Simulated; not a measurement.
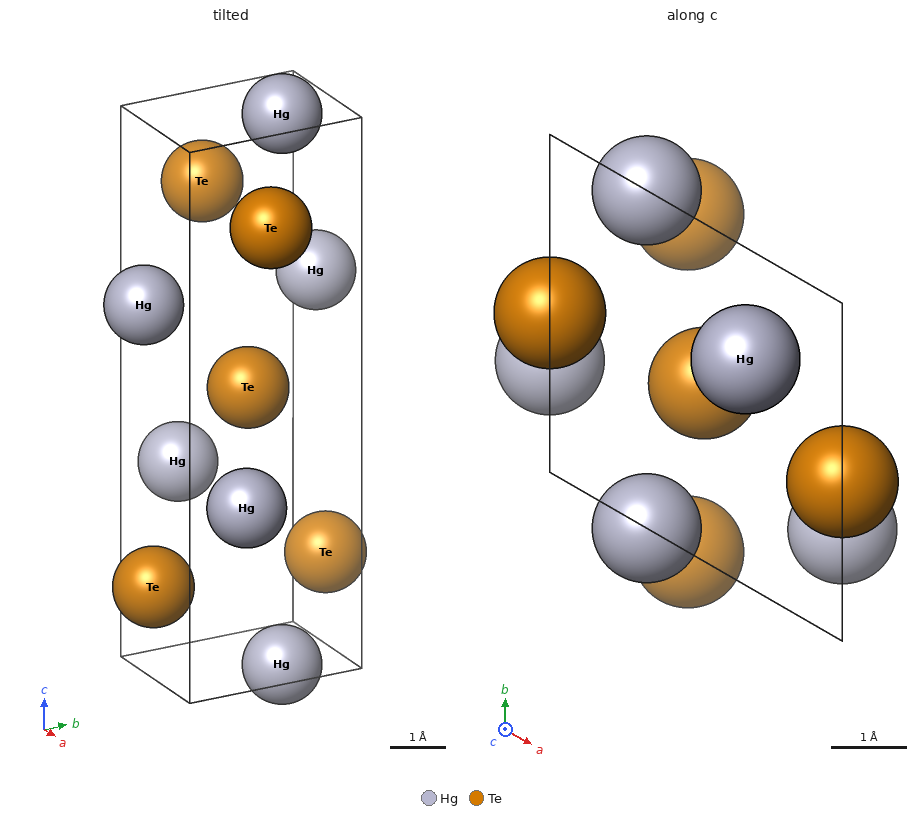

Crystal structure, spheres-only style, seen slightly off an axis and along the c axis. Lines trace the edges of the conventional unit cell.

HgTe, space group P3_221 (No. 154), a = 4.563 Å, b = 4.563 Å, c = 10.330 Å, α = 90.00°, β = 90.00°, γ = 120.00°. The model was built from a structure listed in the Materials Project. The cell was then strained or its atoms displaced on purpose. A calculation with the program used it as input.

This one geometry was computed with an electronic-structure code (DFT, plane waves, PAW) at three levels of theory: PBE, HSE06 and r2SCAN.

Q: How does the band gap change with the level of theory?

A: PBE: a gap of 0.54 eV, indirect; r2SCAN: a gap of 0.75 eV, indirect; HSE06: a gap of 1.02 eV, indirect.

Q: Collect the results in a table.

A:
| level | cutoff (eV) | k-mesh of the run's cell | gap (eV) | pressure (GPa) |
| --- | --- | --- | --- | --- |
| PBE | 420 | 6×6×4 | 0.54 | 2.2 |
| HSE06 | 420 | 6×6×2 | 1.02 | 0.7 |
| r2SCAN | 500 | 6×6×4 | 0.75 | 1.0 |

Gaps are taken on the k-mesh or band path of each run.

Wall-clock times with 6 atoms in the input: PBE single point, 6.1 s; r2SCAN single point, 10 s; HSE06 single point, 2.9 min. They ran on 4 threads of Intel Xeon Platinum 8375C (Ice Lake). Each time covers all that its run computed. The hosts were shared, and the program was a development build.
